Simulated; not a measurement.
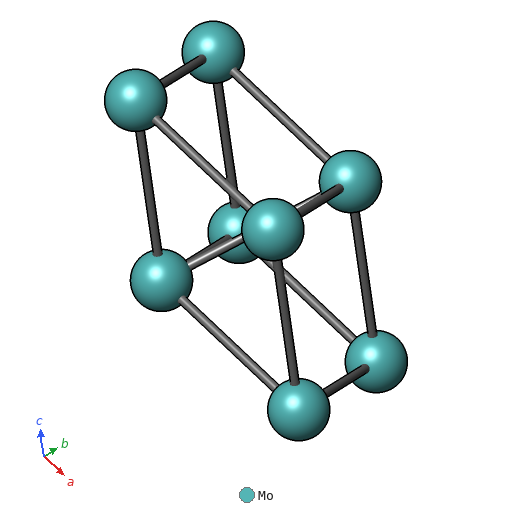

System: Mo, space group Im-3m (No. 229). The picture shows the cell.

The given structure:
```xyz
1
Lattice="-1.5807 1.5807 1.5807 1.5807 -1.5807 1.5807 1.5807 1.5807 -1.5807" Properties=species:S:1:pos:R:3 pbc="T T T"
Mo    0.0000    0.0000    0.0000
```

How it was computed, with an electronic-structure code: harmonic phonon frequencies at the irreducible points of a q mesh with atoms at rest in the given cell, q in fractions of the reciprocal cell vectors, no long-range term at q = 0, imaginary frequencies are negative, the first points where there are many; plane waves with PAW datasets. Level: PBE, no spin polarisation.

- wave cutoff: 420 eV
- k mesh: 20×20×20
- occupations: Fermi–Dirac
- smearing width: 0.15 eV
- pressure: 0 GPa
- phonon method: linear response
- q mesh: 2×2×2

Describe the result: the phonon frequencies at several wave vectors (in fractions of the reciprocal vectors of the given cell).

No frequency is imaginary, so the structure is stable to these displacements at the wave vectors computed. The highest mode among the wave vectors computed lies at 256.5 cm⁻¹, at (0 0 −0.5).

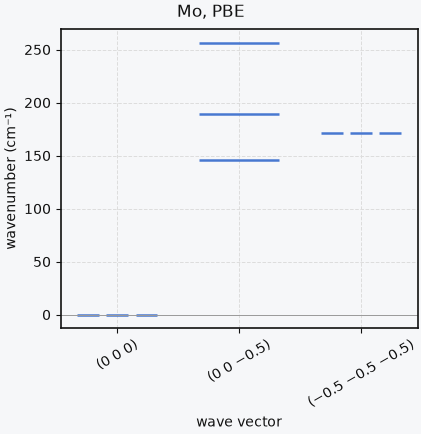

Imaginary frequencies are drawn as negative.

Caveats: levels loosely converged; metal sensitive to the k mesh.

The PBE phonon run behind this took 55 s (wall time) on one thread of Intel Xeon Platinum 8488C (Sapphire Rapids), with a peak memory of 1.1 GiB. The command was `dft run input.yaml --threads 1 --pin off --max-ram 3072MiB --backend cpu --events-out ev --progress --plain --runs-dir out`. The host was shared with other jobs. The program was a development build.
